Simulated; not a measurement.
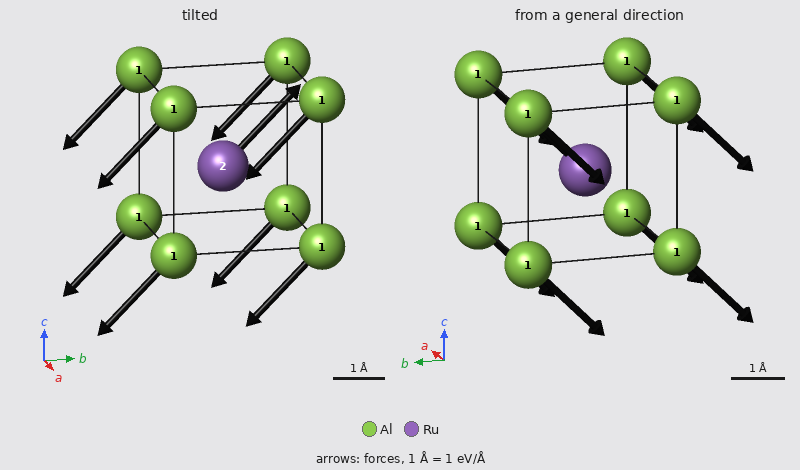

An orthographic spheres-only view of the structure, slightly off an axis and from a general direction. The simulation cell is outlined; an atom on or near a face, edge or corner is repeated at each equivalent position. The arrows are the computed forces on the atoms.

System: AlRu. Computed with DFT PBE, scalar-relativistic, plane waves, PAW. Settings: wavefunction cutoff 420 eV, Brillouin-zone sampling on a 16×16×16 mesh, Gaussian smearing of 0.15 eV, no spin polarisation.

Are the forces small enough to call this converged?

Answer. No. The atoms still feel forces of up to about 1.8 eV/Å, far above a usual threshold of 0.01 to 0.03 eV/Å.

Which atom has the biggest force on it?

Answer. Al1 and Ru2, about 1.8 eV/Å.

The starting point was a structure as deposited in the Crystallography Open Database. The cell was then strained or its atoms displaced on purpose. It was run through an electronic-structure code as a DFT input.

The PBE single point behind this (2 atoms in its input) took 16 s of wall time on one thread of Intel Xeon Platinum 8488C (Sapphire Rapids), with a peak memory of 0.59 GiB. The host was shared, so the time is rough. The program was a development build.
